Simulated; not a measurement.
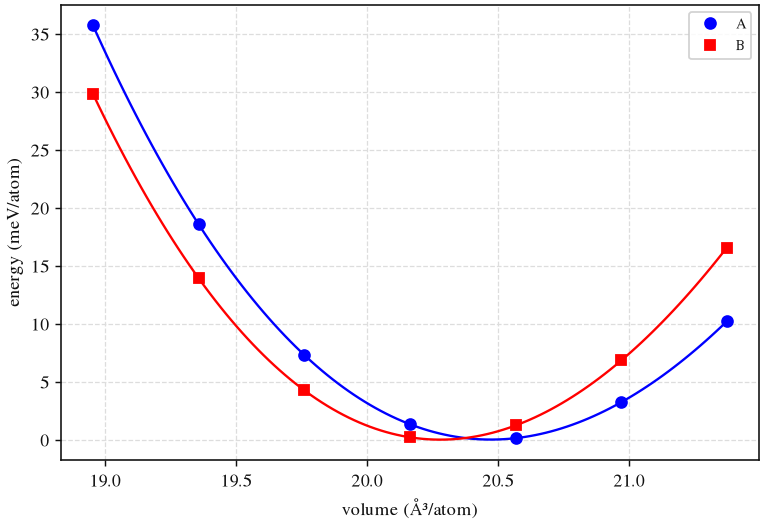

The figure compares two calculations of the energy against volume, each curve from its own zero. The first is for Si, space group Fd-3m (No. 227).

The cell holds 2 atoms.

How it was computed, with an electronic-structure code: plane-wave DFT, no spin polarisation; energies at scaled volumes of the given cell, shape and fractions fixed, counted from the fit's minimum, third-order Birch-Murnaghan fit. Level: wPBEh.

| setting | value |
| --- | --- |
| k mesh | 4×4×4 |
| occupations | Fermi–Dirac |
| smearing width | 0.05 eV |
| potentials | built-in PAW |
| wave cutoff | 420 eV |
| density cutoff | 1680 eV |

In the second, the level changes from wPBEh to BPBE. The second calculation uses k mesh 8×8×8.

Q: Which of A and B is the second calculation, and what did the change do?

A: A. The equilibrium volume rises from 20.28 to 20.47 Å³/atom (+0.9 %) and the bulk modulus falls from 98.3 to 88.8 GPa (−10 %).

For wPBEh, limits of the calculation: coarse k mesh.

For BPBE, limits of the calculation: the functional was run on potentials made for another functional.

V0 and the bulk modulus come from third-order Birch–Murnaghan fits.

Wall-clock times with 2 atoms in the input: BPBE single point (7 runs), 0.23 to 0.28 s each; BPBE equation of state, 1.7 s; wPBEh single point (7 runs), 3.2 to 3.8 s each; wPBEh equation of state, 24 s. They ran on 2 threads of AMD EPYC 7B13 (Zen 3) or AMD EPYC 9B45 (Zen 5). Each time covers all that its run computed. The hosts were shared, so the times are rough. The program was a development build.
